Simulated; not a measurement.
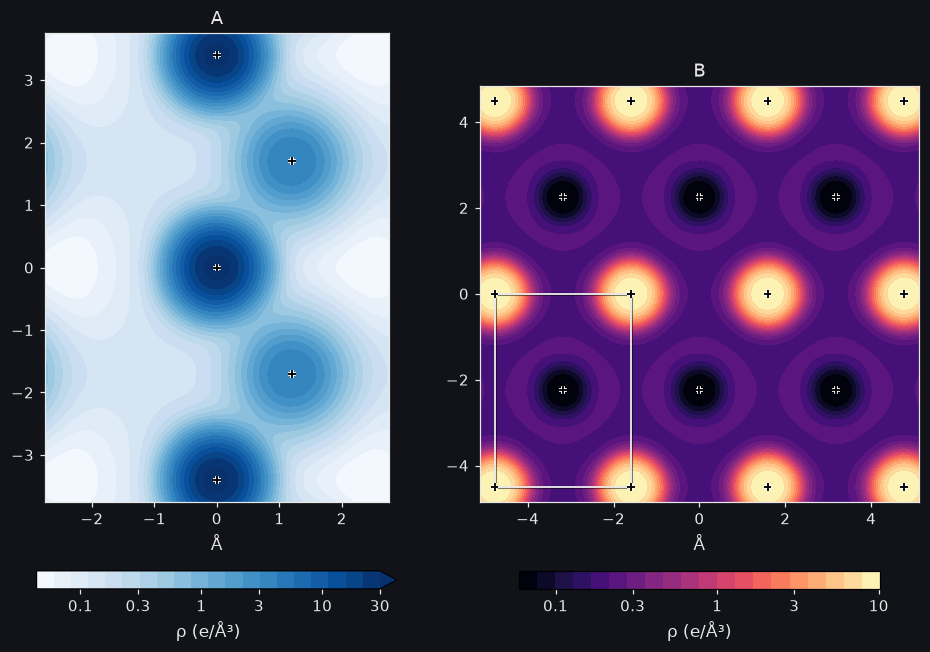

The valence electron density of 2 systems, each on a plane through atoms (crosses mark nuclei in the plane).

Level of theory: Kohn-Sham DFT of a periodic cell, PBE0, built-in PAW.

System 1: TiAl, the (011̄) plane of the conventional cell. Space group Pm-3m; a cell that goes back to a database of computed crystals (as listed there, or changed since), not necessarily the ambient phase.

```
CELL_PARAMETERS angstrom
3.17906 0.00000 0.00000
0.00000 3.17906 0.00000
0.00000 0.00000 3.17906
ATOMIC_POSITIONS crystal
Ti 0.00000 0.00000 0.00000
Al 0.50000 0.50000 0.50000
```

System 2: HfN, the (011) plane of the conventional cell. Space group F-43m; a cell that goes back to a database of computed crystals (as listed there, or changed since), not necessarily the ambient phase; computed pressure about 12 GPa in this cell.

> Which map belongs to which system?

Panel A is system 2, HfN: the plane holds Hf and N. Hf–N (2.08 Å): ρ at the midpoint is about 0.82 e/Å³. Panel B is system 1, TiAl: the plane holds Ti and Al. Ti–Al (2.75 Å): ρ at the midpoint is about 0.2 e/Å³.

Of two timed runs behind this (PBE0 single point; inputs of 2 atoms), the shorter took 21 s of wall time and the longer 71 s, on 2 threads of Intel Xeon at 2.5 GHz (Skylake/Cascade Lake). The hosts were shared with other jobs. The program was a development build.
